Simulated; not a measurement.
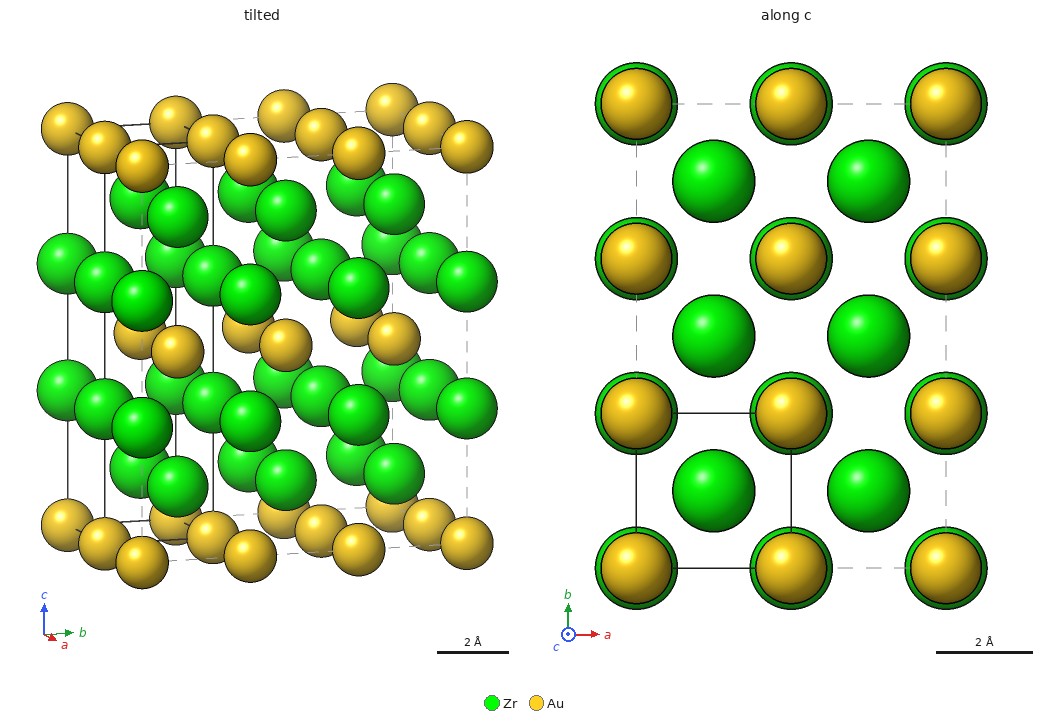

A spheres-only rendering, viewed slightly off an axis and along the c axis. The structure is repeated 2×3×1 times; solid lines mark one conventional unit cell. Cell: a = 3.243 Å, b = 3.243 Å, c = 11.399 Å, α = 90.00°, β = 90.00°, γ = 90.00°.

The formula is Zr2Au. It takes space group I4/mmm (No. 139) on a body-centred tetragonal lattice. The cell holds 6 atoms (4 Zr, 2 Au), Z = 2. Zr is coordinated by eight Zr and four Au (about 3.1 to 3.2 Å to Zr, 2.9 Å to Au). About every Au there are eight Zr and four Au (about 2.9 Å to Zr, 3.2 Å to Au). Not all metal-metal contacts are counted.

Where the cell comes from: a structure as deposited in the Crystallography Open Database, scaled to 97.4 % of the listed volume. No relaxation was applied. It went into a calculation with the program.

At this level of theory the cell isn't at rest (compressed, at 9 GPa), so its distances can differ from those at equilibrium, the more so the softer the solid.

Time and hardware: the run behind this (3 atoms in its input) needed 29 s of wall time on one thread (processor not recorded). The program was a development build.
